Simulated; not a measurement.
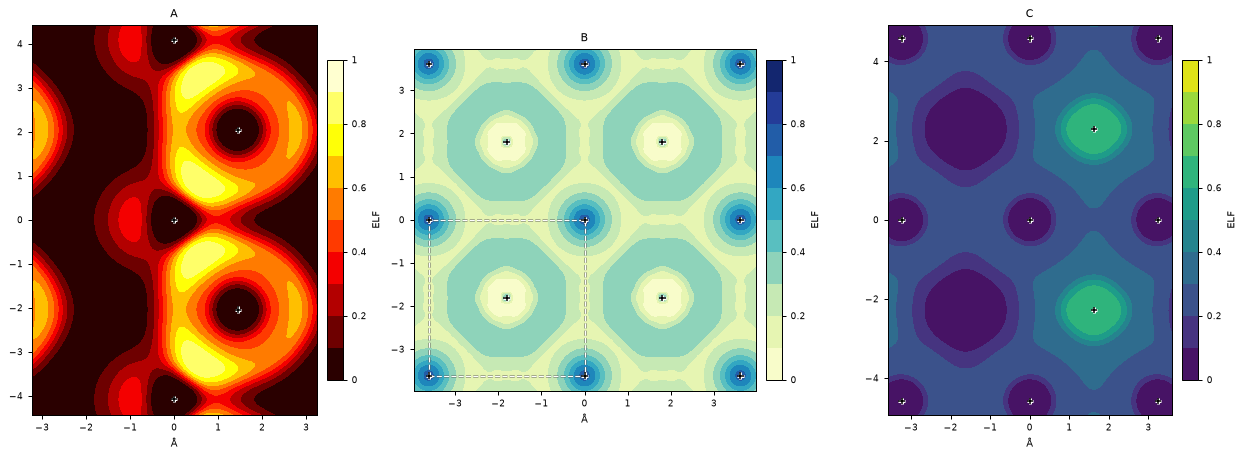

The ELF of 3 systems, each on a plane through atoms (crosses mark nuclei in the plane).

All numbers below come from DFT PBE, scalar-relativistic, plane waves, PAW.

System 1: BeTe, the (110) plane of the conventional cell. Space group F-43m; changed on purpose from its base cell (volume × 1.06); computed pressure about −3 GPa in this cell.

```yaml
crystal:
  lattice:
    - [5.77483, 0.00000, 0.00000]
    - [0.00000, 0.00000, -5.77483]
    - [0.00000, 5.77483, 0.00000]
  atoms:
    - { symbol: Be, position: [0.50000, 0.50000, 0.00000] }
    - { symbol: Be, position: [0.00000, 0.50000, 0.50000] }
    - { symbol: Be, position: [0.00000, 0.00000, 0.00000] }
    - { symbol: Be, position: [0.50000, 0.00000, 0.50000] }
    - { symbol: Te, position: [0.25000, 0.75000, 0.25000] }
    - { symbol: Te, position: [0.75000, 0.75000, 0.75000] }
    - { symbol: Te, position: [0.75000, 0.25000, 0.25000] }
    - { symbol: Te, position: [0.25000, 0.25000, 0.75000] }
```

System 2: In2Pt, the (110) plane of the conventional cell. Space group Fm-3m.

System 3: Ni3Ge, the (100) plane of the conventional cell. Space group Pm-3m; a structure from a database of computed crystals, not necessarily the ambient phase; changed on purpose from its base cell (volume × 1.03); computed pressure about −5 GPa in this cell; computed without spin polarisation.

**Match each panel to its system.**

Panel A is system 1, BeTe: the plane holds Be and Te. Be–Te (2.50 Å): the ELF peaks at about 0.90 between the atoms (a covalent bond). Panel B is system 3, Ni3Ge: the plane holds Ni and Ge. Ni–Ge (2.56 Å): the ELF is about 0.35 at the midpoint. Panel C is system 2, In2Pt: the plane holds In and Pt. In–Pt (2.80 Å): the ELF is about 0.35 at the midpoint.

Wall times: PBE single point (2 runs, 2 to 4 atoms), 2.2 to 14 s each; PBE cell relaxation (3 atoms), 37 s. They ran on one thread of Arm Neoverse V1 or Arm Neoverse V2. Launch command: `dft run input.yaml --threads 1 --pin off --max-ram 2560MiB --backend cpu --events-out ev --progress --plain --runs-dir out`. This isn't a like-for-like benchmark. The hosts were shared, and the program was a development build.
